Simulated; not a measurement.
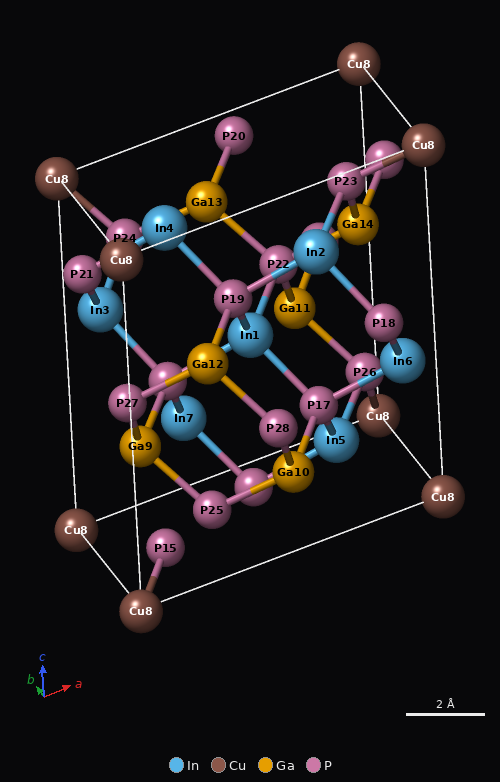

**Figure 1.** The input geometry (ball-and-stick view of the cell of the calculation, seen slightly off an axis; atoms are numbered from 1 in the order of the input). An atom can appear more than once, as a periodic image.

In$_{7}$Ga$_{6}$CuP$_{14}$ (charge +1): geometry relaxation (part 1 of 3)

System: In$_{7}$Ga$_{6}$CuP$_{14}$ (defect cell, 28 atoms in the cell, total charge +1).
Method: DFT PBE, scalar-relativistic, plane waves, PAW, spin-polarised.

The structure derives from a Materials Project entry. It belongs to a series of runs on one base structure; here: Cu on a Ga site (a), charge +1, atoms relaxed at the host's cell. Figures and captions count atoms from 1; the log counts them from 0 in places.

The program's output:
```
Engine: dft, x86_64-unknown-linux-gnu
Pseudopotentials: kind: paw
Pseudopotential: In, paw, valence charge 13, recommended cutoff 420 eV (normal), In.paw
Pseudopotential: Cu, paw, valence charge 19, recommended cutoff 420 eV (normal), Cu.paw
Pseudopotential: Ga, paw, valence charge 13, recommended cutoff 420 eV (normal), Ga.paw
Pseudopotential: P, paw, valence charge 5, recommended cutoff 420 eV (normal), P.paw
Functional definition: PBE
  parameter kappa = 0.804
  parameter beta = 0.06672455060314922
  exchange = pbe_x(kappa = kappa, mu = beta*pi^2/3)
  correlation = pbe_c(beta = beta)
Crystal: 28 atoms, lattice volume = 661.866 Å³
Basis set: ecut = 420 eV, 12899 PW (Γ), exchange–correlation on 128×128×128 points (8 copies of the dense FFT grid, shifted against one another)
Bands: 158, of which v1, the nominal top of the filled ones, is band 129 counted from 1 (128 counted from 0)
Symmetry: 1 space group operations
Space group: P1 (ITA 1), of the structure as read, at distance tolerance 8.7e-5 Å
Magnetic group: BNS 1.1 (UNI 1), of the structure as read, at distance tolerance 8.7e-5 Å
k-points: 4 of 8 (time reversal used)
Non-local potential: In, projectors of the file, l = 0: 2, l = 1: 2, l = 2: 2, l = 3: 2
Non-local potential: Cu, projectors of the file, l = 0: 3, l = 1: 2, l = 2: 3, l = 3: 1
Non-local potential: Ga, projectors of the file, l = 0: 2, l = 1: 2, l = 2: 3, l = 3: 1
Non-local potential: P, projectors of the file, l = 0: 2, l = 1: 2, l = 2: 2
PAW form: soft (Blöchl's): semilocal exchange-correlation on the pseudo side does not see the compensation charge
PAW one-centre angular grid: In, 590 points (default); XC on 64 Gauss nodes
PAW one-centre angular grid: Cu, 590 points (default); XC on 64 Gauss nodes
PAW one-centre angular grid: Ga, 590 points (default); XC on 64 Gauss nodes
PAW one-centre angular grid: P, 110 points (default); XC on 64 Gauss nodes
Initial density: superposition of atomic densities (chi_scale 0.1, normalization cell)
Starting moments: Σ|m| = 2 μB on 1 of 28 sites
Initial wavefunctions: pseudopotential atomic-orbital guess
Functional: x = pbe(κ = 0.804, μ = 0.2195149727645171), c = pbe(β = 0.06672455060314922)
SCF iter   1: F=—  HF=-79105.871213 eV  |F-HF|=—  |Δ(HF+E_count)|=         —  Δρ=5.60e-2 (↑4.68e-2 ↓5.60e-2)  dr2=6.96e1  dr2_m=2.50e-1  M=3.000 μB ∫|m|=3.002 μB  β_m=1.00  ethr=3.10e-3  ⟨swp⟩=7.6  Hψ=5178  notcnv=0
preconditioner: auto → Resta (q_TF=auto, 2.330 Å⁻¹)  ε∞=4.2  [insulator: Δε(μ)=0.335 eV  Ē_g=12.768 eV  σ=0.010 eV  W_gap=1.00  n_scr=142 (ndim 8)  ℏωp=22.8 eV  f_vac=0.000  D(μ)=0.00/eV (n_scr^D=0)  ε∞_Penn≈4.2]
spin=Collinear: Resta preconditioning applied to the charge; magnetization (m = ρ↑ − ρ↓) channel mixes plain (no charge-response kernel on spin).
SCF iter   2: F=—  HF=-79107.575045 eV  |F-HF|=—  |Δ(HF+E_count)|=    1.70e0  Δρ=7.64e-2 (↑1.68e-2 ↓7.64e-2)  dr2=3.03e1  dr2_m=1.05e1  M=0.500 μB ∫|m|=0.534 μB  β_m=0.30  ethr=3.10e-3  ⟨swp⟩=3.9  Hψ=2999  notcnv=0  defer=197
preconditioner: auto → Kerker (q_TF=auto, 2.330 Å⁻¹)  [metal: Δε(μ)=0.004 eV  Ē_g=13.086 eV  σ=0.010 eV  W_gap=0.21  n_scr=142 (ndim 8)  ℏωp=22.8 eV  f_vac=0.000  D(μ)=35.62/eV (n_scr^D=354)]
spin=Collinear: Kerker preconditioning applied to the charge; magnetization (m = ρ↑ − ρ↓) channel mixes plain (no charge-response kernel on spin).
SCF iter   3: F=—  HF=-79101.706919 eV  |F-HF|=—  |Δ(HF+E_count)|=    5.87e0  Δρ=4.14e-2 (↑1.86e-2 ↓4.14e-2)  dr2=9.12e0  dr2_m=4.47e0  M=0.500 μB ∫|m|=0.560 μB  β_m=0.30  ethr=3.10e-3  ⟨swp⟩=3.0  Hψ=2852  notcnv=0  defer=196
SCF iter   4: F=—  HF=-79105.927453 eV  |F-HF|=—  |Δ(HF+E_count)|=    4.22e0  Δρ=8.46e-2 (↑4.63e-2 ↓8.46e-2)  dr2=1.01e2  dr2_m=2.29e0  M=3.000 μB ∫|m|=3.011 μB  β_m=1.00  ethr=3.10e-3  ⟨swp⟩=4.0  Hψ=2618  notcnv=0  defer=193
SCF iter   5: F=—  HF=-79100.947793 eV  |F-HF|=—  |Δ(HF+E_count)|=    4.98e0  Δρ=5.75e-2 (↑2.21e-2 ↓5.75e-2)  dr2=9.22e0  dr2_m=9.53e0  M=0.500 μB ∫|m|=0.521 μB  β_m=0.30  ethr=3.10e-3  ⟨swp⟩=3.4  Hψ=2908  notcnv=0  defer=194
SCF iter   6: F=—  HF=-79100.712899 eV  |F-HF|=—  |Δ(HF+E_count)|=   2.35e-1  Δρ=3.95e-2 (↑1.51e-2 ↓3.95e-2)  dr2=4.34e0  dr2_m=4.50e0  M=0.500 μB ∫|m|=0.530 μB  β_m=0.30  ethr=3.10e-3  ⟨swp⟩=2.1  Hψ=1592  notcnv=0  defer=190
SCF iter   7: F=—  HF=-79100.652236 eV  |F-HF|=—  |Δ(HF+E_count)|=   6.07e-2  Δρ=2.72e-2 (↑1.04e-2 ↓2.72e-2)  dr2=1.99e0  dr2_m=2.13e0  M=0.500 μB ∫|m|=0.538 μB  β_m=0.30  ethr=1.69e-3  ⟨swp⟩=1.5  Hψ=1413  notcnv=0  defer=190
SCF iter   8: F=—  HF=-79100.544907 eV  |F-HF|=—  |Δ(HF+E_count)|=   1.07e-1  Δρ=1.38e-2 (↑1.06e-2 ↓1.38e-2)  dr2=8.67e-2  dr2_m=9.01e-1  M=0.500 μB ∫|m|=0.567 μB  β_m=0.30  ethr=7.72e-4  ⟨swp⟩=2.0  Hψ=1574  notcnv=0  defer=190
SCF iter   9: F=—  HF=-79100.594796 eV  |F-HF|=—  |Δ(HF+E_count)|=   4.99e-2  Δρ=9.09e-3 (↑8.33e-3 ↓9.09e-3)  dr2=9.73e-3  dr2_m=4.60e-1  M=0.500 μB ∫|m|=0.557 μB  β_m=0.30  ethr=3.37e-5  ⟨swp⟩=2.5  Hψ=2488  notcnv=0  defer=190
SCF iter  10: F=—  HF=-79100.626348 eV  |F-HF|=—  |Δ(HF+E_count)|=   3.16e-2  Δρ=7.44e-3 (↑5.62e-3 ↓7.44e-3)  dr2=2.48e-2  dr2_m=2.59e-1  M=0.500 μB ∫|m|=0.542 μB  β_m=0.30  ethr=3.79e-6  ⟨swp⟩=2.1  Hψ=2149  notcnv=0  defer=190
Mixer restart at iter 10: flushing history
spin-set hold released at iteration 10 (site moments contracting): the magnetisation degrees of freedom join the quasi-Newton model from the next iteration; the mixer history was flushed
SCF iter  11: F=—  HF=-79100.640888 eV  |F-HF|=—  |Δ(HF+E_count)|=   1.45e-2  Δρ=5.16e-3 (↑5.16e-3 ↓4.10e-3)  dr2=5.47e-3  dr2_m=1.30e-1  M=0.500 μB ∫|m|=0.539 μB  β_m=0.59  ethr=3.79e-6  ⟨swp⟩=2.0  Hψ=2148  notcnv=0  defer=190
preconditioner: auto → Resta (q_TF=auto, 2.330 Å⁻¹)  ε∞=4.1  [insulator: Δε(μ)=0.093 eV  Ē_g=12.967 eV  σ=0.010 eV  W_gap=0.56  n_scr=142 (ndim 8)  ℏωp=22.8 eV  f_vac=0.016  D(μ)=37.20/eV (n_scr^D=360)  ε∞_Penn≈4.1]
spin=Collinear: Resta preconditioning applied to the charge; magnetization (m = ρ↑ − ρ↓) channel mixes plain (no charge-response kernel on spin).
SCF iter  12: F=—  HF=-79100.741763 eV  |F-HF|=—  |Δ(HF+E_count)|=   1.01e-1  Δρ=7.76e-3 (↑3.12e-3 ↓7.76e-3)  dr2=6.76e-1  dr2_m=3.34e-2  M=0.500 μB ∫|m|=0.513 μB  β_m=0.30  ethr=2.13e-6  ⟨swp⟩=4.1  Hψ=2649  notcnv=0  defer=190  recentre
SCF iter  13: F=—  HF=-79100.657062 eV  |F-HF|=—  |Δ(HF+E_count)|=   8.47e-2  Δρ=1.66e-3 (↑1.35e-3 ↓1.66e-3)  dr2=2.05e-3  dr2_m=1.37e-2  M=0.500 μB ∫|m|=0.520 μB  β_m=0.49  ethr=2.13e-6  ⟨swp⟩=3.0  Hψ=2850  notcnv=0  defer=190
SCF iter  14: F=—  HF=-79100.658653 eV  |F-HF|=—  |Δ(HF+E_count)|=   1.59e-3  Δρ=2.39e-4 (↑1.14e-4 ↓2.39e-4)  dr2=5.09e-4  dr2_m=4.01e-5  M=0.500 μB ∫|m|=0.515 μB  β_m=0.64  ethr=7.96e-7  ⟨swp⟩=2.0  Hψ=2131  notcnv=0  defer=190
SCF iter  15: F=—  HF=-79100.658724 eV  |F-HF|=—  |Δ(HF+E_count)|=   7.14e-5  Δρ=1.05e-4 (↑7.36e-5 ↓1.05e-4)  dr2=1.57e-4  dr2_m=3.43e-6  M=0.500 μB ∫|m|=0.514 μB  β_m=0.82  ethr=1.98e-7  ⟨swp⟩=2.0  Hψ=1726  notcnv=0  defer=190
SCF iter  16: F=-79100.658726 eV  HF=-79100.658729 eV  |F-HF|=3.40e-6  |Δ(HF+E_count)|=   4.64e-6  Δρ=1.09e-5 (↑1.05e-5 ↓1.09e-5)  dr2=4.35e-6  dr2_m=3.49e-8  M=0.500 μB ∫|m|=0.514 μB  ethr=6.08e-9  ⟨swp⟩=20.6  Hψ=11891  notcnv=0
SCF 1 converged in 16 iterations: F = -79100.658726 eV  dr2 = 4.35e-6
  greatest PAW one-centre occupation: 1.000 electrons in one spin orbital (limit 2), on the Cu atom at site 7 (counted from 0), in its partial waves of l = 0
relax step   1: F+E_penalty+E_count = -79100.65872572 eV  Δ(F+E_penalty+E_count) = +0.000e0 eV  max|allowed force component| = 2.315e-1 eV/Å  Δτ_max = 0.0000 Å  (16 SCF iters, dr2 threshold 1.56e-5 eV, accepted)
Initial density: handed on by an earlier stage of this run
Starting moments: Σ|m| = 2 μB on 1 of 28 sites; this step starts from the density that it was given
Initial wavefunctions: those handed on with the density
iter 1 solved again at ethr=2.67e-6 eV; its pass at ethr=3.10e-3 eV (dr2=6.86e-3 eV) is discarded
SCF iter   1: F=—  HF=-79100.672599 eV  |F-HF|=—  |Δ(HF+E_count)|=         —  Δρ=9.86e-4 (↑9.86e-4 ↓8.59e-4)  dr2=7.22e-3  dr2_m=2.86e-3  M=0.500 μB ∫|m|=0.514 μB  β_m=0.30  ethr=2.67e-6  ⟨swp⟩=3.0  Hψ=3834  notcnv=0  defer=190
preconditioner: auto → Resta (q_TF=auto, 2.330 Å⁻¹)  ε∞=4.1  [insulator: Δε(μ)=0.052 eV  Ē_g=12.950 eV  σ=0.010 eV  W_gap=0.55  n_scr=142 (ndim 8)  ℏωp=22.8 eV  f_vac=0.017  D(μ)=35.77/eV (n_scr^D=354)  ε∞_Penn≈4.1]
spin=Collinear: Resta preconditioning applied to the charge; magnetization (m = ρ↑ − ρ↓) channel mixes plain (no charge-response kernel on spin).
SCF iter   2: F=—  HF=-79100.672386 eV  |F-HF|=—  |Δ(HF+E_count)|=   2.13e-4  Δρ=6.76e-4 (↑6.76e-4 ↓6.22e-4)  dr2=3.06e-3  dr2_m=1.42e-3  M=0.500 μB ∫|m|=0.514 μB  β_m=0.48  ethr=2.67e-6  ⟨swp⟩=2.0  Hψ=1348  notcnv=0  defer=190
SCF iter   3: F=—  HF=-79100.673364 eV  |F-HF|=—  |Δ(HF+E_count)|=   9.78e-4  Δρ=5.98e-4 (↑5.54e-4 ↓5.98e-4)  dr2=5.72e-3  dr2_m=3.49e-4  M=0.500 μB ∫|m|=0.515 μB  β_m=0.48  ethr=1.19e-6  ⟨swp⟩=2.0  Hψ=2146  notcnv=0  defer=190
SCF iter   4: F=—  HF=-79100.672952 eV  |F-HF|=—  |Δ(HF+E_count)|=   4.12e-4  Δρ=1.22e-4 (↑1.02e-4 ↓1.22e-4)  dr2=2.30e-4  dr2_m=1.37e-5  M=0.500 μB ∫|m|=0.514 μB  β_m=0.50  ethr=1.19e-6  ⟨swp⟩=2.0  Hψ=2146  notcnv=0  defer=190
SCF iter   5: F=—  HF=-79100.672948 eV  |F-HF|=—  |Δ(HF+E_count)|=   4.41e-6  Δρ=2.41e-5 (↑2.40e-5 ↓2.41e-5)  dr2=1.59e-5  dr2_m=2.74e-7  M=0.500 μB ∫|m|=0.514 μB  β_m=0.62  ethr=8.96e-8  ⟨swp⟩=2.0  Hψ=1721  notcnv=0  defer=190
SCF iter   6: F=—  HF=-79100.672951 eV  |F-HF|=—  |Δ(HF+E_count)|=   3.42e-6  Δρ=1.44e-5 (↑1.14e-5 ↓1.44e-5)  dr2=3.54e-6  dr2_m=1.16e-7  M=0.500 μB ∫|m|=0.514 μB  β_m=0.72  ethr=6.18e-9  ⟨swp⟩=3.4  Hψ=2470  notcnv=0  defer=190
iter 7 did not close the SCF: its close was put off for a magnetic moment that had not settled (scf_convergence_deferred on its scf_iter line)
SCF iter   7: F=-79100.672952 eV  HF=-79100.672952 eV  |F-HF|=6.80e-8  |Δ(HF+E_count)|=   9.78e-7  Δρ=3.62e-6 (↑3.11e-6 ↓3.62e-6)  dr2=2.62e-7  dr2_m=1.47e-8  M=0.500 μB ∫|m|=0.514 μB  β_m=0.68  ethr=1.30e-9  ⟨swp⟩=18.2  Hψ=11235  notcnv=0
SCF iter   8: F=-79100.672952 eV  HF=-79100.672952 eV  |F-HF|=8.42e-8  |Δ(HF+E_count)|=   1.25e-7  Δρ=2.82e-6 (↑2.22e-6 ↓2.82e-6)  dr2=1.32e-7  dr2_m=4.38e-9  M=0.500 μB ∫|m|=0.514 μB  ethr=1.02e-10  ⟨swp⟩=7.0  Hψ=8002  notcnv=0
SCF 2 converged in 8 iterations: F = -79100.672952 eV  dr2 = 1.32e-7
relax step   2: F+E_penalty+E_count = -79100.67295214 eV  Δ(F+E_penalty+E_count) = -1.423e-2 eV  max|allowed force component| = 7.343e-2 eV/Å  Δτ_max = 0.0259 Å  (8 SCF iters, dr2 threshold 3.35e-6 eV, accepted)
SCF iter   1: F=—  HF=-79100.672747 eV  |F-HF|=—  |Δ(HF+E_count)|=         —  Δρ=8.00e-4 (↑8.00e-4 ↓6.52e-4)  dr2=5.28e-4  dr2_m=3.02e-3  M=0.500 μB ∫|m|=0.514 μB  β_m=0.30  ethr=2.77e-6  ⟨swp⟩=4.4  Hψ=2824  notcnv=0  defer=190
preconditioner: auto → Resta (q_TF=auto, 2.330 Å⁻¹)  ε∞=4.1  [insulator: Δε(μ)=0.052 eV  Ē_g=12.948 eV  σ=0.010 eV  W_gap=0.53  n_scr=142 (ndim 8)  ℏωp=22.8 eV  f_vac=0.017  D(μ)=34.75/eV (n_scr^D=330)  ε∞_Penn≈4.1]
spin=Collinear: Resta preconditioning applied to the charge; magnetization (m = ρ↑ − ρ↓) channel mixes plain (no charge-response kernel on spin).
SCF iter   2: F=—  HF=-79100.673387 eV  |F-HF|=—  |Δ(HF+E_count)|=   6.40e-4  Δρ=5.60e-4 (↑5.60e-4 ↓4.58e-4)  dr2=2.62e-4  dr2_m=1.48e-3  M=0.500 μB ∫|m|=0.514 μB  β_m=0.64  ethr=2.06e-7  ⟨swp⟩=2.0  Hψ=2286  notcnv=0  defer=190
SCF iter   3: F=—  HF=-79100.674432 eV  |F-HF|=—  |Δ(HF+E_count)|=   1.05e-3  Δρ=4.47e-4 (↑3.56e-4 ↓4.47e-4)  dr2=3.64e-3  dr2_m=1.60e-5  M=0.500 μB ∫|m|=0.515 μB  β_m=0.40  ethr=1.02e-7  ⟨swp⟩=2.0  Hψ=2122  notcnv=0  defer=190  recentre
SCF iter   4: F=—  HF=-79100.674043 eV  |F-HF|=—  |Δ(HF+E_count)|=   3.89e-4  Δρ=1.60e-5 (↑1.57e-5 ↓1.60e-5)  dr2=4.92e-6  dr2_m=4.11e-7  M=0.500 μB ∫|m|=0.514 μB  β_m=0.53  ethr=1.02e-7  ⟨swp⟩=2.0  Hψ=2114  notcnv=0  defer=190
SCF iter   5: F=—  HF=-79100.674409 eV  |F-HF|=—  |Δ(HF+E_count)|=   3.67e-4  Δρ=8.56e-6 (↑7.51e-6 ↓8.56e-6)  dr2=1.14e-6  dr2_m=1.14e-7  M=0.500 μB ∫|m|=0.514 μB  β_m=0.77  ethr=1.92e-9  ⟨swp⟩=2.5  Hψ=2238  notcnv=0  defer=190
SCF iter   6: F=—  HF=-79100.674410 eV  |F-HF|=—  |Δ(HF+E_count)|=   4.06e-7  Δρ=2.69e-6 (↑1.82e-6 ↓2.69e-6)  dr2=1.37e-7  dr2_m=8.49e-9  M=0.500 μB ∫|m|=0.514 μB  β_m=0.81  ethr=4.43e-10  ⟨swp⟩=2.0  Hψ=2099  notcnv=0  defer=190
iter 7 did not close the SCF: its close was put off for a magnetic moment that had not settled (scf_convergence_deferred on its scf_iter line)
SCF iter   7: F=-79100.674410 eV  HF=-79100.674410 eV  |F-HF|=1.15e-8  |Δ(HF+E_count)|=   3.46e-8  Δρ=1.29e-6 (↑6.94e-7 ↓1.29e-6)  dr2=2.99e-8  dr2_m=2.91e-9  M=0.500 μB ∫|m|=0.514 μB  β_m=0.90  ethr=3.89e-11  ⟨swp⟩=16.9  Hψ=9101  notcnv=0
iter 8 did not close the SCF: its close was put off for a magnetic moment that had not settled (scf_convergence_deferred on its scf_iter line)
SCF iter   8: F=-79100.674410 eV  HF=-79100.674410 eV  |F-HF|=3.09e-8  |Δ(HF+E_count)|=   1.41e-8  Δρ=1.41e-6 (↑1.06e-6 ↓1.41e-6)  dr2=2.79e-8  dr2_m=1.01e-9  M=0.500 μB ∫|m|=0.514 μB  β_m=0.84  ethr=1.16e-11  ⟨swp⟩=6.6  Hψ=7189  notcnv=0
SCF iter   9: F=-79100.674410 eV  HF=-79100.674410 eV  |F-HF|=6.26e-10  |Δ(HF+E_count)|=  9.75e-10  Δρ=3.17e-7 (↑1.80e-7 ↓3.17e-7)  dr2=9.66e-10  dr2_m=1.82e-10  M=0.500 μB ∫|m|=0.514 μB  ethr=1.09e-11  ⟨swp⟩=6.0  Hψ=7093  notcnv=0
SCF 3 converged in 9 iterations: F = -79100.674410 eV  dr2 = 9.66e-10
relax step   3: F+E_penalty+E_count = -79100.67440988 eV  Δ(F+E_penalty+E_count) = -1.458e-3 eV  max|allowed force component| = 4.261e-2 eV/Å  Δτ_max = 0.0098 Å  (9 SCF iters, accepted)
SCF iter   1: F=—  HF=-79100.670176 eV  |F-HF|=—  |Δ(HF+E_count)|=         —  Δρ=1.38e-3 (↑1.38e-3 ↓1.11e-3)  dr2=4.65e-4  dr2_m=9.24e-3  M=0.500 μB ∫|m|=0.514 μB  β_m=0.30  ethr=1.18e-6  ⟨swp⟩=4.0  Hψ=2907  notcnv=0  defer=190
preconditioner: auto → Kerker (q_TF=auto, 2.330 Å⁻¹)  [metal: Δε(μ)=0.002 eV  Ē_g=12.954 eV  σ=0.010 eV  W_gap=0.13  n_scr=142 (ndim 8)  ℏωp=22.8 eV  f_vac=0.017  D(μ)=34.08/eV (n_scr^D=318)]
spin=Collinear: Kerker preconditioning applied to the charge; magnetization (m = ρ↑ − ρ↓) channel mixes plain (no charge-response kernel on spin).
SCF iter   2: F=—  HF=-79100.672279 eV  |F-HF|=—  |Δ(HF+E_count)|=   2.10e-3  Δρ=9.65e-4 (↑9.65e-4 ↓7.77e-4)  dr2=2.42e-4  dr2_m=4.54e-3  M=0.500 μB ∫|m|=0.514 μB  β_m=0.65  ethr=1.81e-7  ⟨swp⟩=2.0  Hψ=1989  notcnv=0  defer=190
SCF iter   3: F=—  HF=-79100.674480 eV  |F-HF|=—  |Δ(HF+E_count)|=   2.20e-3  Δρ=2.35e-4 (↑1.88e-4 ↓2.35e-4)  dr2=9.23e-4  dr2_m=4.45e-6  M=0.500 μB ∫|m|=0.515 μB  β_m=0.42  ethr=9.40e-8  ⟨swp⟩=2.5  Hψ=2129  notcnv=0  defer=190
SCF iter   4: F=—  HF=-79100.674372 eV  |F-HF|=—  |Δ(HF+E_count)|=   1.09e-4  Δρ=2.01e-5 (↑2.01e-5 ↓1.66e-5)  dr2=5.88e-6  dr2_m=9.61e-7  M=0.500 μB ∫|m|=0.514 μB  β_m=0.71  ethr=9.40e-8  ⟨swp⟩=2.0  Hψ=2114  notcnv=0  defer=190
SCF iter   5: F=—  HF=-79100.674752 eV  |F-HF|=—  |Δ(HF+E_count)|=   3.81e-4  Δρ=8.69e-6 (↑8.24e-6 ↓8.69e-6)  dr2=2.02e-6  dr2_m=1.91e-7  M=0.500 μB ∫|m|=0.514 μB  β_m=0.86  ethr=2.29e-9  ⟨swp⟩=2.0  Hψ=2099  notcnv=0  defer=190
SCF iter   6: F=—  HF=-79100.674753 eV  |F-HF|=—  |Δ(HF+E_count)|=   3.88e-7  Δρ=3.10e-6 (↑2.29e-6 ↓3.10e-6)  dr2=3.68e-7  dr2_m=1.03e-8  M=0.500 μB ∫|m|=0.514 μB  β_m=0.93  ethr=7.85e-10  ⟨swp⟩=2.0  Hψ=2100  notcnv=0  defer=190
SCF iter   7: F=—  HF=-79100.674753 eV  |F-HF|=—  |Δ(HF+E_count)|=   3.88e-8  Δρ=2.87e-6 (↑2.15e-6 ↓2.87e-6)  dr2=2.07e-7  dr2_m=2.60e-9  M=0.500 μB ∫|m|=0.514 μB  β_m=0.96  ethr=3.89e-11  ⟨swp⟩=16.6  Hψ=9163  notcnv=0
SCF iter   8: F=-79100.674753 eV  HF=-79100.674753 eV  |F-HF|=2.98e-8  |Δ(HF+E_count)|=   2.56e-9  Δρ=8.90e-7 (↑8.28e-7 ↓8.90e-7)  dr2=2.31e-8  dr2_m=5.25e-11  M=0.500 μB ∫|m|=0.514 μB  ethr=3.89e-11  ⟨swp⟩=7.0  Hψ=7701  notcnv=0
SCF 4 converged in 8 iterations: F = -79100.674753 eV  dr2 = 2.31e-8
relax step   4: F+E_penalty+E_count = -79100.67475253 eV  Δ(F+E_penalty+E_count) = -3.427e-4 eV  max|allowed force component| = 1.179e-2 eV/Å  Δτ_max = 0.0117 Å  (8 SCF iters, accepted)
```

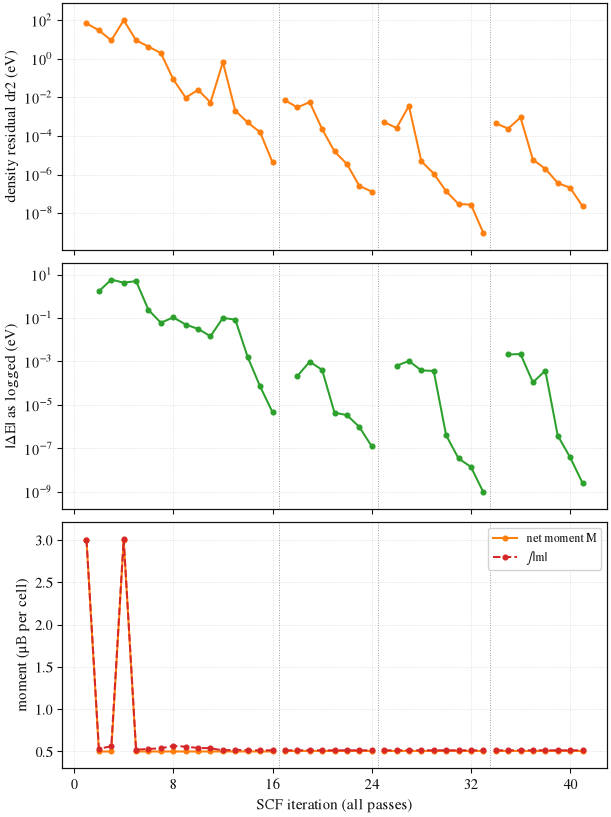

**Figure 2.** Convergence of the self-consistent field: density residual dr2, size of the energy change and magnetic moment against the SCF iteration. The dotted lines part the SCF passes of the relaxation: geometry steps, rejected trials and re-solves on a re-selected basis. The passes take 16, 8, 9 and 8 iterations. The net moment goes from 3.0 to 0.5 μB per cell.

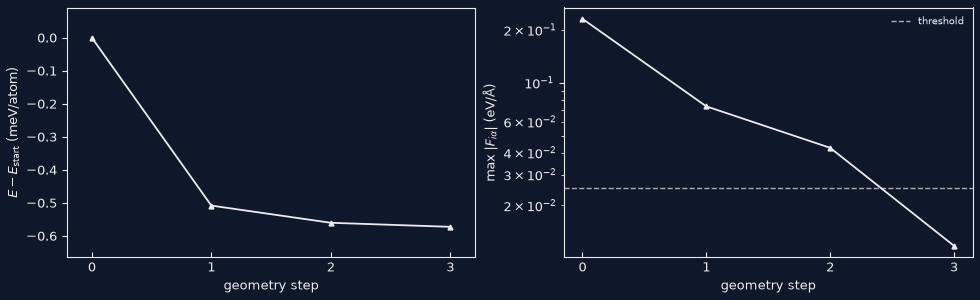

**Figure 3.** Progress of the relaxation, step by step (the first geometry is step 0 here and step 1 in the log).

Cost: the PBE relaxation behind this (28 atoms in its input) took 75 s on 4 threads of AMD EPYC 9R45 (Zen 5), with a peak memory of 2.5 GiB. The command was `dft run input.yaml --threads 4 --pin off --max-ram 10240MiB --backend cpu --events-out ev --progress --plain --runs-dir out`. The machine was shared, so the time is rough. The program was a development build.
